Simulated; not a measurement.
# Hf$_{8}$H$_{2}$O$_{17}$: geometry relaxation (part 1 of 3)

The run: geometry relaxation of Hf$_{8}$H$_{2}$O$_{17}$ (slab, 27 atoms in the cell). Method and program: DFT PBE+D3(BJ), scalar-relativistic, plane waves, PAW, no spin polarisation.

The structure derives from a Materials Project entry. The input holds or restrains some coordinates. It belongs to a series of runs on one base structure; here: 1 H2O a cell, tilted, over a bridge Hf-O site. Figures and captions count atoms from 1; the log counts them from 0 in places.

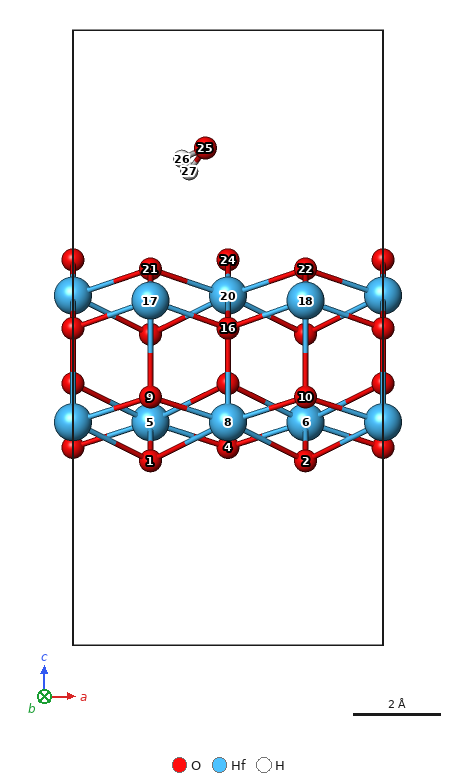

The structure as given in the input (ball-and-stick view of the cell of the calculation, with the vacuum cut short, along the b axis; atoms are numbered from 1 in the order of the input). An atom can appear more than once, as a periodic image.

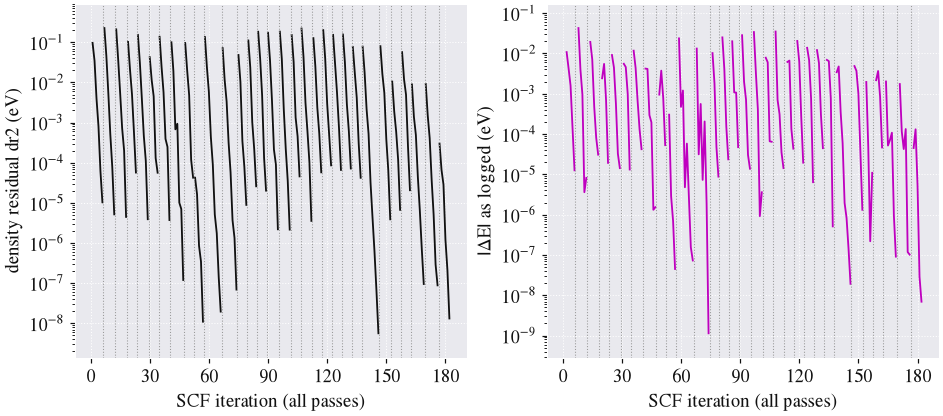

Convergence of the self-consistent field: density residual dr2 and size of the energy change against the SCF iteration. The dotted lines part the SCF passes of the relaxation: geometry steps, rejected trials and re-solves on a re-selected basis. The 31 passes take 5 to 9 iterations each, 182 in all.

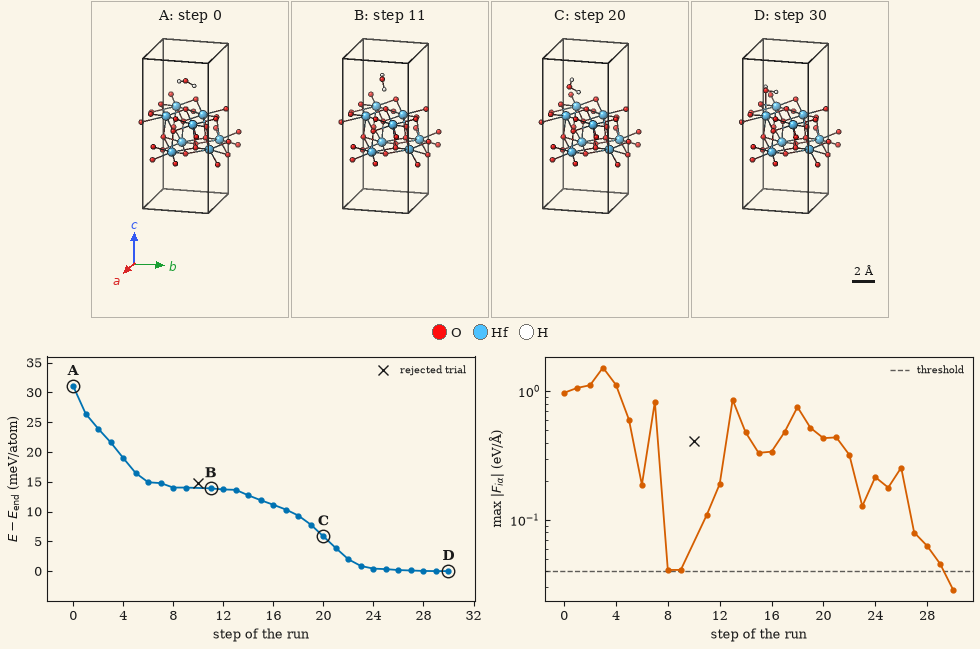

Frames of the restrained relaxation (ball-and-stick view of the cell of the calculation, with the vacuum cut short (origin shifted), with bonded neighbours outside it, seen slightly off an axis) above the curves, on which the letters mark them (the first geometry is step 0 here and step 1 in the log).

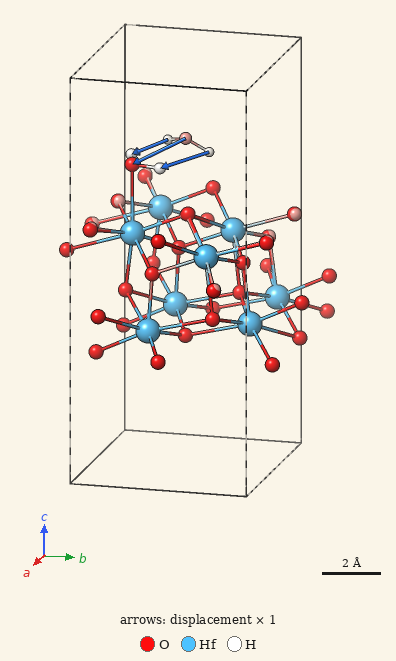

Start (faint) and end (solid) with the displacements as blue arrows, at true length (ball-and-stick view of the cell of the calculation, with the vacuum cut short (origin shifted), with bonded neighbours outside it, seen slightly off an axis). The energy falls by 31.1 meV per atom in 30 geometry steps. The largest force component left free by the constraints goes from 0.97 to 0.029 eV/Å. The line search rejected the trial step at point 10 (counted from 0) and went back. The largest move is that of O25, 2.09 Å. Largest moves by element: O 2.09 Å, H 1.80 Å, Hf 0.05 Å. The cell doesn't change. Distances before and after: Hf20–O25 3.872 → 2.426 Å, Hf18–O23 2.341 → 2.425 Å, Hf20–O21 2.144 → 2.227 Å, Hf20–O24 2.078 → 2.154 Å. New near contacts form: Hf20–O25 (3.87 → 2.43 Å). Among the angles that change: Hf18–O22–Hf19 110.8° → 114.7°, Hf17–O21–Hf19 110.8° → 113.2°. (Atoms are counted from 1 in the order of the input.)

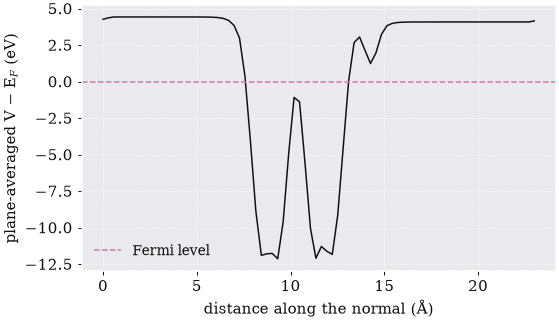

Plane average of the electrostatic potential energy of an electron across the cell, from the Fermi level. The vacuum level lies 4.08 eV above the Fermi level on the upper side and 4.42 eV on the lower.

These pictures come from the run below.

Input file:
```yaml
crystal:
  lattice:
    - [7.1747300941, 0.0, 0.0]
    - [0.0, 6.3274197381, 0.0]
    - [0.0, 0.0, 23.2811884666]
  atoms:
    - { symbol: O, position: [0.25, 0.5267463581, 0.3436250693] }
    - { symbol: O, position: [0.75, 0.5267463581, 0.3436250693] }
    - { symbol: O, position: [0.0, 0.9554113498, 0.3569688386] }
    - { symbol: O, position: [0.5, 0.9554113498, 0.3569688386] }
    - { symbol: Hf, position: [0.25, 0.8214384719, 0.3820295096] }
    - { symbol: Hf, position: [0.75, 0.8214384719, 0.3820295096] }
    - { symbol: Hf, position: [0.0, 0.3214384719, 0.3820295096] }
    - { symbol: Hf, position: [0.5, 0.3214384719, 0.3820295096] }
    - { symbol: O, position: [0.25, 0.187465594, 0.4070901807] }
    - { symbol: O, position: [0.75, 0.187465594, 0.4070901807] }
    - { symbol: O, position: [0.0, 0.6161305857, 0.42043395] }
    - { symbol: O, position: [0.5, 0.6161305857, 0.42043395] }
    - { symbol: O, position: [0.25, 0.8434514575, 0.4694143714] }
    - { symbol: O, position: [0.75, 0.8434514575, 0.4694143714] }
    - { symbol: O, position: [0.0, 0.2767261973, 0.4753360281] }
    - { symbol: O, position: [0.5, 0.2767261973, 0.4753360281] }
    - { symbol: Hf, position: [0.25, 0.1442602962, 0.5028710209] }
    - { symbol: Hf, position: [0.75, 0.1442602962, 0.5028710209] }
    - { symbol: Hf, position: [0.0, 0.657622323, 0.5078823547] }
    - { symbol: Hf, position: [0.5, 0.657622323, 0.5078823547] }
    - { symbol: O, position: [0.25, 0.4994792102, 0.5342807923] }
    - { symbol: O, position: [0.75, 0.4994792102, 0.5342807923] }
    - { symbol: O, position: [0.0, 0.958934134, 0.54336844] }
    - { symbol: O, position: [0.5, 0.958934134, 0.54336844] }
    - { symbol: O, position: [0.4274080675, -0.0655964087, 0.6545268546] }
    - { symbol: H, position: [0.3514263042, -0.1901920081, 0.643827229] }
    - { symbol: H, position: [0.375, 0.0515972151, 0.631422364] }
basis:
  ecutwfc: 420
kpoints:
  mp_grid: { grid: [2, 3, 1] }
hamiltonian:
  xc: pbe
  dispersion: d3bj
scf:
  occupations: { method: gaussian, width: 0.05 }
output:
  forces: true
  eigenvalues: true
relax:
  adjacent_minimum: "off"
  f_tol: 0.04
  max_steps: 100
  constraints: [{ sites: [0, 1, 2, 3, 4, 5, 6, 7, 8, 9, 10, 11] }]
efield:
  axis: 3
  dipole_correction: true
  ramp_width: 0.04
```

Command:
```bash
dft run input.yaml --threads 4 --pin off --max-ram 10240MiB --backend cpu --events-out ev --progress --plain --runs-dir out
```

The program's output:
```
Engine: dft, aarch64-unknown-linux-gnu
Pseudopotentials: kind: paw
Pseudopotential: O, paw, valence charge 6, recommended cutoff 420 eV (normal), O.paw
Pseudopotential: Hf, paw, valence charge 26, recommended cutoff 420 eV (normal), Hf.paw
Pseudopotential: H, paw, valence charge 1, recommended cutoff 420 eV (normal), H.paw
Functional definition: PBE
  parameter kappa = 0.804
  parameter beta = 0.06672455060314922
  exchange = pbe_x(kappa = kappa, mu = beta*pi^2/3)
  correlation = pbe_c(beta = beta)
Crystal: 27 atoms, lattice volume = 1056.908 Å³
Basis set: ecut = 420 eV, 20611 PW (Γ), exchange–correlation on 96×90×320 points (8 copies of the dense FFT grid, shifted against one another)
Bands: 188, of which v1, the nominal top of the filled ones, is band 156 counted from 1 (155 counted from 0)
Symmetry: 1 space group operations
Space group: P1 (ITA 1), of the structure as read, at distance tolerance 1.0e-4 Å
k-points: 4 of 6 (time reversal used)
Non-local potential: O, projectors of the file, l = 0: 2, l = 1: 2, l = 2: 1
Non-local potential: Hf, projectors of the file, l = 0: 3, l = 1: 2, l = 2: 2, l = 3: 3
Non-local potential: H, projectors of the file, l = 0: 2, l = 1: 1
PAW form: soft (Blöchl's): semilocal exchange-correlation on the pseudo side does not see the compensation charge
PAW one-centre angular grid: O, 110 points (default); XC on 64 Gauss nodes
PAW one-centre angular grid: Hf, 590 points (default); XC on 64 Gauss nodes
PAW one-centre angular grid: H, 110 points (default); XC on 64 Gauss nodes
Initial density: superposition of atomic densities (neutral atoms: chi_scale 0, normalization atom), corrected by the library's trained network
Initial wavefunctions: pseudopotential atomic-orbital guess
Functional: x = pbe(κ = 0.804, μ = 0.2195149727645171), c = pbe(β = 0.06672455060314922)
SCF iter   1: F=—  HF=-135488.471440 eV  |F-HF|=—  |Δ(HF+E_count)|=         —  Δρ=2.82e-3  dr2=9.66e-2  ethr=1.77e-3  p=-0.231 e·Å  D=-3.96e-2 V/Å  ΔV_dip=0.92 eV  dr2_dipole=2.68e-3  V_vac-E_F(+/−)=5.32/4.39 eV  ⟨swp⟩=7.8  Hψ=2996  notcnv=0  defer=15
efield: sawtooth ramp at fractional position 0.9791 (placed from the atoms, in the widest stretch of the axis that holds none; the zero of the levels goes with the place), width 0.0400; the density the first Hamiltonian is built on has a dipole p = -0.231 e·Å; the dipole correction subtracts the counter field D = -3.96e-2 V/Å, which shifts the + side's vacuum level by +0.92 eV against the − side's; the planar-averaged density in the ramp window peaks in size at 1.5e-5 e/Å³
preconditioner: auto → Resta (q_TF=auto, 2.226 Å⁻¹)  ε∞=2.3  [insulator: Δε(μ)=3.432 eV  Ē_g=17.305 eV  σ=0.050 eV  W_gap=1.00  n_scr=204 (ndim 8)  ℏωp=19.7 eV  f_vac=0.685  D(μ)=0.00/eV (n_scr^D=0)  ε∞_Penn≈2.3  vacuum switching on, ρ_ref=2.2e-2 e/Å³]
SCF iter   2: F=—  HF=-135488.482240 eV  |F-HF|=—  |Δ(HF+E_count)|=   1.08e-2  Δρ=2.09e-3  dr2=3.46e-2  ethr=3.10e-5  p=-0.275 e·Å  D=-4.71e-2 V/Å  ΔV_dip=1.10 eV  dr2_dipole=4.48e-4  V_vac-E_F(+/−)=5.34/4.25 eV  ⟨swp⟩=3.0  Hψ=1507  notcnv=0  defer=108
SCF iter   3: F=—  HF=-135488.478010 eV  |F-HF|=—  |Δ(HF+E_count)|=   4.23e-3  Δρ=7.31e-4  dr2=3.97e-3  ethr=1.11e-5  p=-0.264 e·Å  D=-4.52e-2 V/Å  ΔV_dip=1.05 eV  dr2_dipole=7.50e-9  V_vac-E_F(+/−)=5.33/4.28 eV  ⟨swp⟩=2.0  Hψ=1097  notcnv=0  defer=108
SCF iter   4: F=—  HF=-135488.479585 eV  |F-HF|=—  |Δ(HF+E_count)|=   1.58e-3  Δρ=2.78e-4  dr2=8.05e-4  ethr=1.27e-6  p=-0.262 e·Å  D=-4.48e-2 V/Å  ΔV_dip=1.04 eV  dr2_dipole=2.56e-5  V_vac-E_F(+/−)=5.31/4.27 eV  ⟨swp⟩=2.8  Hψ=1217  notcnv=0  defer=107
SCF iter   5: F=—  HF=-135488.479725 eV  |F-HF|=—  |Δ(HF+E_count)|=   1.39e-4  Δρ=8.20e-5  dr2=6.12e-5  ethr=2.58e-7  p=-0.265 e·Å  D=-4.55e-2 V/Å  ΔV_dip=1.06 eV  dr2_dipole=9.25e-8  V_vac-E_F(+/−)=5.31/4.25 eV  ⟨swp⟩=2.8  Hψ=1144  notcnv=0  defer=107
SCF iter   6: F=-135488.479743 eV  HF=-135488.479737 eV  |F-HF|=5.61e-6  |Δ(HF+E_count)|=   1.26e-5  Δρ=3.79e-5  dr2=1.03e-5  ethr=1.28e-8  p=-0.266 e·Å  D=-4.55e-2 V/Å  ΔV_dip=1.06 eV  dr2_dipole=5.20e-11  V_vac-E_F(+/−)=5.31/4.25 eV  ⟨swp⟩=16.2  Hψ=3814  notcnv=0
SCF 1 converged in 6 iterations: F = -135488.479743 eV  dr2 = 1.03e-5
  greatest PAW one-centre occupation: 0.999 electrons in one spin orbital (limit 2), on the Hf atom at site 17 (counted from 0), in its partial waves of l = 0
relax step   1: F+E_penalty+E_count = -135488.47974301 eV  Δ(F+E_penalty+E_count) = +0.000e0 eV  max|allowed force component| = 9.742e-1 eV/Å  Δτ_max = 0.0000 Å  (6 SCF iters, dr2 threshold 4.00e-5 eV, accepted)
Initial density: handed on by an earlier stage of this run
Initial wavefunctions: those handed on with the density
iter 1 solved again at ethr=7.22e-5 eV; its pass at ethr=3.10e-3 eV (dr2=2.25e-1 eV) is discarded
SCF iter   1: F=—  HF=-135488.652670 eV  |F-HF|=—  |Δ(HF+E_count)|=         —  Δρ=7.44e-3  dr2=2.26e-1  ethr=7.22e-5  p=-0.266 e·Å  D=-4.55e-2 V/Å  ΔV_dip=1.06 eV  dr2_dipole=1.06e-3  V_vac-E_F(+/−)=5.45/4.39 eV  ⟨swp⟩=2.0  Hψ=2788  notcnv=0  defer=92
efield: sawtooth ramp at fractional position 0.9791 (handed on by an earlier solve), width 0.0400; the density the first Hamiltonian is built on has a dipole p = -0.266 e·Å; the dipole correction subtracts the counter field D = -4.55e-2 V/Å, which shifts the + side's vacuum level by +1.06 eV against the − side's; the planar-averaged density in the ramp window peaks in size at 3.1e-6 e/Å³
preconditioner: auto → Resta (q_TF=auto, 2.226 Å⁻¹)  ε∞=2.3  [insulator: Δε(μ)=3.689 eV  Ē_g=17.309 eV  σ=0.050 eV  W_gap=1.00  n_scr=204 (ndim 8)  ℏωp=19.7 eV  f_vac=0.686  D(μ)=0.00/eV (n_scr^D=0)  ε∞_Penn≈2.3  vacuum switching on, ρ_ref=2.2e-2 e/Å³]
SCF iter   2: F=—  HF=-135488.610039 eV  |F-HF|=—  |Δ(HF+E_count)|=   4.26e-2  Δρ=3.68e-3  dr2=4.54e-2  ethr=7.22e-5  p=-0.314 e·Å  D=-5.38e-2 V/Å  ΔV_dip=1.25 eV  dr2_dipole=1.73e-5  V_vac-E_F(+/−)=5.59/4.34 eV  ⟨swp⟩=2.0  Hψ=1155  notcnv=0  defer=92
SCF iter   3: F=—  HF=-135488.606037 eV  |F-HF|=—  |Δ(HF+E_count)|=   4.00e-3  Δρ=7.72e-4  dr2=5.35e-3  ethr=1.46e-5  p=-0.327 e·Å  D=-5.59e-2 V/Å  ΔV_dip=1.30 eV  dr2_dipole=2.11e-4  V_vac-E_F(+/−)=5.68/4.38 eV  ⟨swp⟩=3.0  Hψ=1456  notcnv=0  defer=105
SCF iter   4: F=—  HF=-135488.605082 eV  |F-HF|=—  |Δ(HF+E_count)|=   9.55e-4  Δρ=2.67e-4  dr2=5.11e-4  ethr=1.72e-6  p=-0.337 e·Å  D=-5.76e-2 V/Å  ΔV_dip=1.34 eV  dr2_dipole=2.18e-5  V_vac-E_F(+/−)=5.68/4.34 eV  ⟨swp⟩=2.0  Hψ=1140  notcnv=0  defer=105
SCF iter   5: F=—  HF=-135488.605078 eV  |F-HF|=—  |Δ(HF+E_count)|=   3.61e-6  Δρ=9.08e-5  dr2=7.75e-5  ethr=1.64e-7  p=-0.333 e·Å  D=-5.70e-2 V/Å  ΔV_dip=1.33 eV  dr2_dipole=4.44e-8  V_vac-E_F(+/−)=5.67/4.34 eV  ⟨swp⟩=2.2  Hψ=1338  notcnv=0  defer=107
SCF iter   6: F=-135488.605072 eV  HF=-135488.605070 eV  |F-HF|=1.38e-6  |Δ(HF+E_count)|=   8.19e-6  Δρ=2.60e-5  dr2=5.18e-6  ethr=1.90e-8  p=-0.332 e·Å  D=-5.69e-2 V/Å  ΔV_dip=1.32 eV  dr2_dipole=4.25e-9  V_vac-E_F(+/−)=5.67/4.34 eV  ⟨swp⟩=15.5  Hψ=4055  notcnv=0
SCF 2 converged in 6 iterations: F = -135488.605072 eV  dr2 = 5.18e-6
[... from here on the iterations of each SCF are left out, up to the last one ...]
relax step   2: F+E_penalty+E_count = -135488.60507156 eV  Δ(F+E_penalty+E_count) = -1.253e-1 eV  max|allowed force component| = 1.062e0 eV/Å  Δτ_max = 0.1950 Å  (6 SCF iters, dr2 threshold 5.93e-5 eV, accepted)
[... from here on the SCF iterations and repeated set-up lines of each step are left out, up to the last step ...]
SCF 3 converged in 6 iterations: F = -135488.672863 eV  dr2 = 4.48e-6
relax step   3: F+E_penalty+E_count = -135488.67286287 eV  Δ(F+E_penalty+E_count) = -6.779e-2 eV  max|allowed force component| = 1.116e0 eV/Å  Δτ_max = 0.2000 Å  (6 SCF iters, dr2 threshold 7.05e-5 eV, accepted)
SCF 4 converged in 5 iterations: F = -135488.734771 eV  dr2 = 5.70e-5
relax step   4: F+E_penalty+E_count = -135488.73477088 eV  Δ(F+E_penalty+E_count) = -6.191e-2 eV  max|allowed force component| = 1.529e0 eV/Å  Δτ_max = 0.1946 Å  (5 SCF iters, dr2 threshold 1.00e-4 eV, accepted)
SCF 5 converged in 6 iterations: F = -135488.805602 eV  dr2 = 3.92e-6
relax step   5: F+E_penalty+E_count = -135488.80560207 eV  Δ(F+E_penalty+E_count) = -7.083e-2 eV  max|allowed force component| = 1.122e0 eV/Å  Δτ_max = 0.2000 Å  (6 SCF iters, dr2 threshold 1.00e-4 eV, accepted)
SCF 6 converged in 5 iterations: F = -135488.873958 eV  dr2 = 5.64e-5
relax step   6: F+E_penalty+E_count = -135488.87395836 eV  Δ(F+E_penalty+E_count) = -6.836e-2 eV  max|allowed force component| = 6.032e-1 eV/Å  Δτ_max = 0.1938 Å  (5 SCF iters, dr2 threshold 1.00e-4 eV, accepted)
SCF 7 converged in 6 iterations: F = -135488.915595 eV  dr2 = 3.74e-6
relax step   7: F+E_penalty+E_count = -135488.91559456 eV  Δ(F+E_penalty+E_count) = -4.164e-2 eV  max|allowed force component| = 1.877e-1 eV/Å  Δτ_max = 0.2000 Å  (6 SCF iters, dr2 threshold 1.00e-4 eV, accepted)
SCF 8 converged in 7 iterations: F = -135488.919393 eV  dr2 = 1.20e-7
relax step   8: F+E_penalty+E_count = -135488.91939317 eV  Δ(F+E_penalty+E_count) = -3.799e-3 eV  max|allowed force component| = 8.296e-1 eV/Å  Δτ_max = 0.1989 Å  (7 SCF iters, dr2 threshold 3.41e-6 eV, accepted)
SCF 9 converged in 5 iterations: F = -135488.939552 eV  dr2 = 4.24e-5
relax step   9: F+E_penalty+E_count = -135488.93955194 eV  Δ(F+E_penalty+E_count) = -2.016e-2 eV  max|allowed force component| = 4.092e-2 eV/Å  Δτ_max = 0.2000 Å  (5 SCF iters, dr2 threshold 6.66e-5 eV, accepted)
SCF 10 converged in 5 iterations: F = -135488.939580 eV  dr2 = 1.10e-8
relax step  10: F+E_penalty+E_count = -135488.93957962 eV  Δ(F+E_penalty+E_count) = -2.768e-5 eV  max|allowed force component| = 4.097e-2 eV/Å  Δτ_max = 0.0000 Å  (5 SCF iters, accepted)
SCF 11 converged in 9 iterations: F = -135488.919546 eV  dr2 = 1.96e-8
relax step  11: F+E_penalty+E_count = -135488.91954578 eV  Δ(F+E_penalty+E_count) = +2.003e-2 eV  max|allowed force component| = 4.125e-1 eV/Å  Δτ_max = 0.1132 Å  (9 SCF iters, rejected (line search))
SCF 12 converged in 8 iterations: F = -135488.943130 eV  dr2 = 6.92e-8
```

The PBE+D3(BJ) relaxation behind this (27 atoms in its input) took 15 min of wall time on 4 threads of Arm Neoverse V2, with a peak memory of 3 GiB. The host was shared, so the time is rough. The program was a development build.
